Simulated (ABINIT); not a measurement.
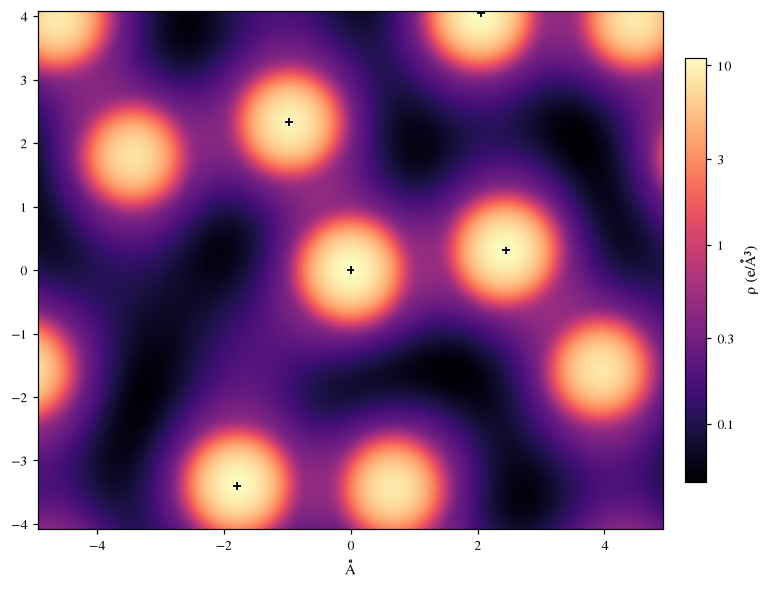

The valence charge density (pseudo) on a plane through atoms (crosses mark nuclei in the plane).

Level of theory: ABINIT, Kohn-Sham DFT of a periodic cell, PBE, JTH PAW PBE v2.0.

Candidates:
A. W (slab), a = 2.87 Å, b = 2.87 Å, c = 24.38 Å, α = 90.00°, β = 90.00°, γ = 120.00°. 
B. TiO₂, a = 4.60 Å, b = 4.60 Å, c = 2.96 Å, α = 90.00°, β = 90.00°, γ = 90.00°. Space group P4₂/mnm; a cell that goes back to a database of computed crystals (as listed there, or changed since), not necessarily the ambient phase; computed pressure about 4 GPa in this cell.
C. Ge, a = 5.93 Å, b = 5.93 Å, c = 6.98 Å, α = 90.00°, β = 90.00°, γ = 90.00°. Space group P1; not relaxed (largest force 1.2 eV/Å); computed pressure about 3 GPa in this cell.

Question: Which candidate gave the map?

Answer: Candidate C: Ge on the (111) plane of the conventional cell, which holds Ge. Ge–Ge (2.47 Å): ρ at the midpoint is about 0.48 e/Å³. Ge–Ge (2.54 Å): ρ is about 0.44 e/Å³ halfway.

Timing: 3 timed runs behind this took 76 s to 61 min of wall time each, on 1 to 4 threads or MPI ranks of Arm Neoverse V2 or Intel Xeon Platinum 8259CL (Skylake/Cascade Lake). The hosts were shared with other jobs, which can slow a run.
